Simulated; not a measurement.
# Single-point calculation, with input and output: Zn32O33 (charge −1) (part 1 of 3)

The run: single-point calculation of Zn32O33 (defect cell, 65 atoms in the cell, total charge −1). Method and program: DFT PBE, scalar-relativistic, plane waves, PAW, spin-polarised.

The structure derives from a Materials Project entry.

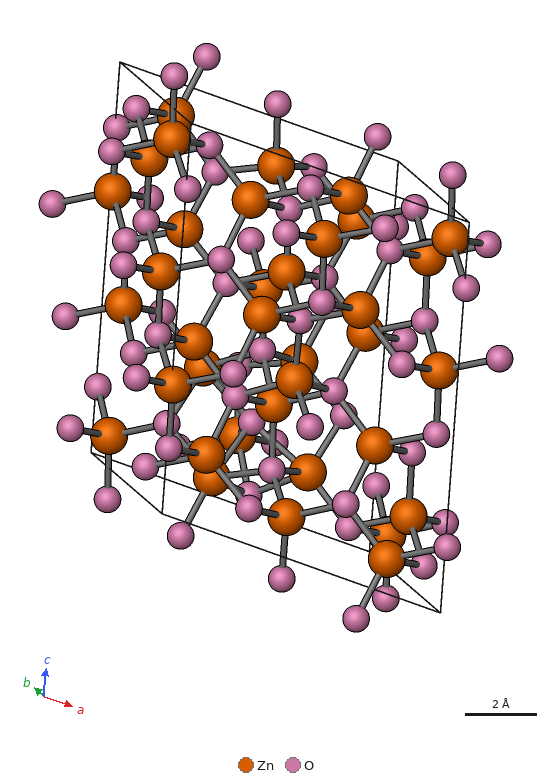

Fig. 1: The structure as given in the input (ball-and-stick view of the cell of the calculation, seen slightly off an axis; bonded neighbours outside the cell are drawn too). An atom can appear more than once, as a periodic image.

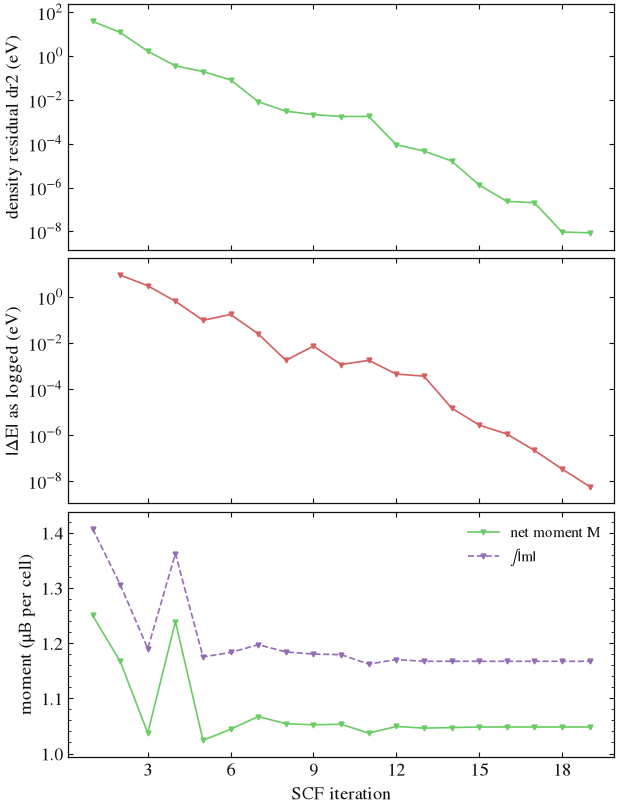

Fig. 2: Convergence of the self-consistent field: density residual dr2, size of the energy change and magnetic moment against the SCF iteration. The residual falls almost steadily, with no more than small rises. The net moment goes from 1.2 to 1.0 μB per cell.

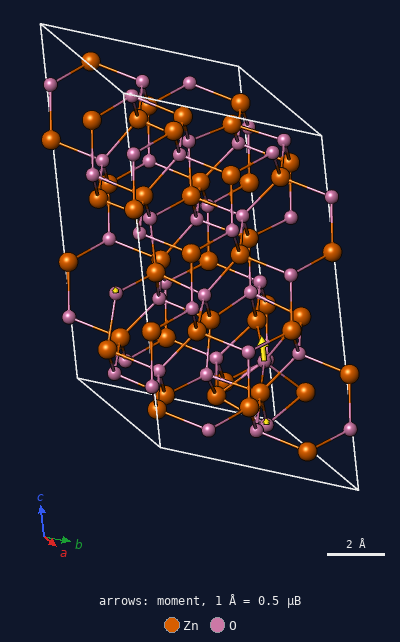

Fig. 3: Magnetic moments of the sites as yellow arrows (ball-and-stick view of the cell of the calculation, seen slightly off an axis); small moments hardly show. The run is collinear, so the axis drawn is arbitrary. Site moments: O65 (0.47 μB); O37 (0.13 μB); O33 (0.12 μB). They are counted near the atoms and needn't add up to the moment of the cell. Atoms are counted from 1 in the order of the input.

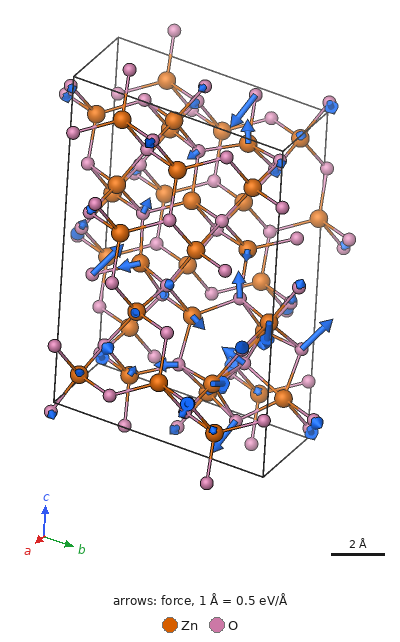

Fig. 4: Forces on the atoms as blue arrows (ball-and-stick view of the cell of the calculation, seen slightly off an axis; bonded neighbours outside the cell are drawn too); the smallest are left out. The largest act on O33 (0.84 eV/Å); O37 (0.81 eV/Å); Zn6 (0.70 eV/Å); Zn16 (0.64 eV/Å), among others. Atoms are counted from 1 in the order of the input and aren't labelled in the picture. The geometry is not a stationary point of this energy.

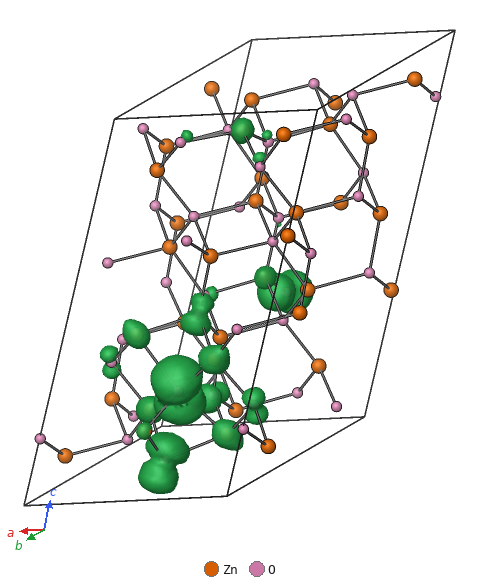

Fig. 5: Isosurface of the magnetisation density (up minus down) at +0.015 e/Å³ (green), seen at an oblique angle. Sticks mark near contacts. The outline is the calculation cell. The largest spin moments sit on O: +0.5 μB in one cell of 65 atoms: a single local moment. The cell of the calculation (65 atoms) carries 1.0 μB net. In a PAW calculation such maps are meaningful between the atoms, not at the nuclei.

These pictures come from the run below.

### Input
```yaml
crystal:
  lattice:
    - [5.51757, 5.51757, -3.258779]
    - [-5.51757, 5.51757, 3.258779]
    - [5.51757, -5.51757, 9.776337]
  atoms:
    - { symbol: Zn, position: [0.1855108207, 0.1717277731, 0.1713255608] }
    - { symbol: Zn, position: [0.1799601768, 0.4241942536, 0.4200411669] }
    - { symbol: Zn, position: [0.6774658508, 0.6727365853, 0.1725778117], spin: 0.2 }
    - { symbol: Zn, position: [0.1813171137, 0.6691055514, 0.6698034948] }
    - { symbol: Zn, position: [0.1880186645, 0.9171663056, 0.9232682294] }
    - { symbol: Zn, position: [0.6849416665, 0.9213453318, 0.4184744665], spin: 0.2 }
    - { symbol: Zn, position: [0.6870582717, 0.1707301229, 0.6696089608] }
    - { symbol: Zn, position: [0.6824492137, 0.4188624944, 0.9222710501] }
    - { symbol: Zn, position: [0.8137669, 0.324364404, 0.3305102964] }
    - { symbol: Zn, position: [0.820098704, 0.5860242737, 0.5797299371] }
    - { symbol: Zn, position: [0.3246225349, 0.8295018453, 0.3267948833] }
    - { symbol: Zn, position: [0.8255399864, 0.834698041, 0.8294471647] }
    - { symbol: Zn, position: [0.8181233405, 0.0747432244, 0.0803709821] }
    - { symbol: Zn, position: [0.3195679253, 0.0804295729, 0.5783707644] }
    - { symbol: Zn, position: [0.3163331059, 0.3305140763, 0.8324274527] }
    - { symbol: Zn, position: [0.3188357924, 0.5834085749, 0.0826463019] }
    - { symbol: Zn, position: [0.5017295763, 0.9744209374, 0.1757094281], spin: 0.07 }
    - { symbol: Zn, position: [0.4993713724, 0.2663626867, 0.4278521517] }
    - { symbol: Zn, position: [-0.0085889552, 0.4837485258, 0.1700880667] }
    - { symbol: Zn, position: [0.5026677775, 0.4889597591, 0.6710761348] }
    - { symbol: Zn, position: [0.5043560121, 0.7371335882, 0.9040755377] }
    - { symbol: Zn, position: [0.0064853529, 0.7384456268, 0.4207168606] }
    - { symbol: Zn, position: [0.0058286977, 0.9906759498, 0.6717196887] }
    - { symbol: Zn, position: [0.0014590306, 0.2391167536, 0.9225750326] }
    - { symbol: Zn, position: [0.5014760434, 0.2479328838, 0.0800895573] }
    - { symbol: Zn, position: [0.5011755413, 0.5234001375, 0.3258694198] }
    - { symbol: Zn, position: [-0.0048314549, 0.7592573367, 0.0794130746] }
    - { symbol: Zn, position: [0.5009232901, 0.7644350806, 0.5850896994] }
    - { symbol: Zn, position: [0.5011160571, 0.0180184975, 0.8284307949] }
    - { symbol: Zn, position: [0.0077734488, 0.0129659623, 0.3307289785] }
    - { symbol: Zn, position: [0.0021638086, 0.2630234225, 0.5799434266] }
    - { symbol: Zn, position: [-0.0011247367, 0.5118553956, 0.8299610417] }
    - { symbol: O, position: [0.5076154743, 0.0461020771, 0.3442439451], spin: 0.25 }
    - { symbol: O, position: [0.5037999863, 0.2645332339, 0.5815698172] }
    - { symbol: O, position: [-0.0063308715, 0.5081425108, 0.3292239531] }
    - { symbol: O, position: [0.5001727293, 0.5065925124, 0.8272893851] }
    - { symbol: O, position: [0.4989234411, 0.7573570599, 0.056937572], spin: 0.25 }
    - { symbol: O, position: [0.0047672265, 0.7646678905, 0.5798883941] }
    - { symbol: O, position: [0.0101549151, 0.0154254482, 0.8317948392] }
    - { symbol: O, position: [-0.001903642, 0.2590155738, 0.0797730464] }
    - { symbol: O, position: [0.4982473483, 0.4730890586, 0.1643135823], spin: 0.05 }
    - { symbol: O, position: [0.505229342, 0.7427929978, 0.4303147716], spin: 0.06 }
    - { symbol: O, position: [0.0037456368, 0.9885388007, 0.1711267216] }
    - { symbol: O, position: [0.5028028951, 0.9924618004, 0.6711619439] }
    - { symbol: O, position: [0.4986938802, 0.2386978687, 0.9228277147] }
    - { symbol: O, position: [0.002594942, 0.2382282489, 0.4213586256] }
    - { symbol: O, position: [-0.0015566022, 0.4885746682, 0.6708389116] }
    - { symbol: O, position: [0.0004825115, 0.7384404489, 0.9214694177] }
    - { symbol: O, position: [0.682039465, 0.1576984133, 0.1733801316] }
    - { symbol: O, position: [0.6844832773, 0.4329267314, 0.4201528207] }
    - { symbol: O, position: [0.1683704502, 0.6631835459, 0.1692780488] }
    - { symbol: O, position: [0.6854749688, 0.6722563907, 0.6731349707] }
    - { symbol: O, position: [0.6868167181, 0.926762626, 0.9170572983] }
    - { symbol: O, position: [0.1919291646, 0.9195985419, 0.4198652394] }
    - { symbol: O, position: [0.1869861139, 0.1738805012, 0.6713805277] }
    - { symbol: O, position: [0.1827459805, 0.4242381558, 0.9235373691] }
    - { symbol: O, position: [0.320886498, 0.0687219439, 0.0842976476] }
    - { symbol: O, position: [0.3161671668, 0.3413192711, 0.3274796356] }
    - { symbol: O, position: [0.8101429818, 0.5794924923, 0.0801778139] }
    - { symbol: O, position: [0.3184236355, 0.5780991314, 0.5804274698] }
    - { symbol: O, position: [0.3183160493, 0.8330185821, 0.8257568202] }
    - { symbol: O, position: [0.8308731146, 0.831926966, 0.3322465387], spin: 0.2 }
    - { symbol: O, position: [0.8212794775, 0.0781626852, 0.5789870239] }
    - { symbol: O, position: [0.8175312485, 0.3283473293, 0.8302447039] }
    - { symbol: O, position: [0.4958379344, 0.7798045082, 0.2383747936], spin: 0.7 }
magnetization:
  spin_polarized: true
total_charge: -1
basis:
  ecutwfc: 420
  fft_grid_basis: typed
kpoints:
  mp_grid: { grid: [2, 2, 2] }
hamiltonian:
  xc: pbe
  pseudopotentials: { kind: paw }
scf:
  occupations: { method: gaussian, width: 0.05 }
output:
  forces: true
  stress: false
  eigenvalues: true
  bader: true
  write_density: true
  volumetric_format: npy
  populations: true
```

Command:
```bash
dft run input.yaml --threads 8 --pin off --max-ram 16384MiB --backend cpu --events-out ev --progress --plain --runs-dir out
```

### Log
```
Engine: dft, aarch64-unknown-linux-gnu
Pseudopotentials: kind: paw
Pseudopotential: Zn, paw, valence charge 12, recommended cutoff 420 eV (normal), Zn.paw
Pseudopotential: O, paw, valence charge 6, recommended cutoff 420 eV (normal), O.paw
Functional definition: PBE
  parameter kappa = 0.804
  parameter beta = 0.06672455060314922
  exchange = pbe_x(kappa = kappa, mu = beta*pi^2/3)
  correlation = pbe_c(beta = beta)
Crystal: 65 atoms, lattice volume = 793.671 Å³
Basis set: ecut = 420 eV, 15551 PW (Γ), exchange–correlation on 120×120×180 points (8 copies of the dense FFT grid, shifted against one another)
Bands: 358, of which v1, the nominal top of the filled ones, is band 292 counted from 1 (291 counted from 0)
Symmetry: 1 space group operations
Space group: P1 (ITA 1), of the structure as read, at distance tolerance 9.3e-5 Å
Magnetic group: BNS 1.1 (UNI 1), of the structure as read, at distance tolerance 9.3e-5 Å
k-points: 8
Non-local potential: Zn, projectors of the file, l = 0: 2, l = 1: 2, l = 2: 3, l = 3: 1
Non-local potential: O, projectors of the file, l = 0: 2, l = 1: 2, l = 2: 1
PAW form: soft (Blöchl's): semilocal exchange-correlation on the pseudo side does not see the compensation charge
PAW one-centre angular grid: Zn, 590 points (default); XC on 64 Gauss nodes
PAW one-centre angular grid: O, 110 points (default); XC on 64 Gauss nodes
Initial density: superposition of atomic densities (chi_scale 0.1, normalization cell, long waves kept (reshape's long-wave potential 0.35 eV rms))
Starting moments: Σ|m| = 1.98 μB on 9 of 65 sites
Initial wavefunctions: pseudopotential atomic-orbital guess
Functional: x = pbe(κ = 0.804, μ = 0.2195149727645171), c = pbe(β = 0.06672455060314922)
```

Run time: the run behind this (65 atoms in its input) needed 4.4 min of wall time on 8 threads of Arm Neoverse V1, with a peak memory of 11 GiB. The host was shared, and the program was a development build.
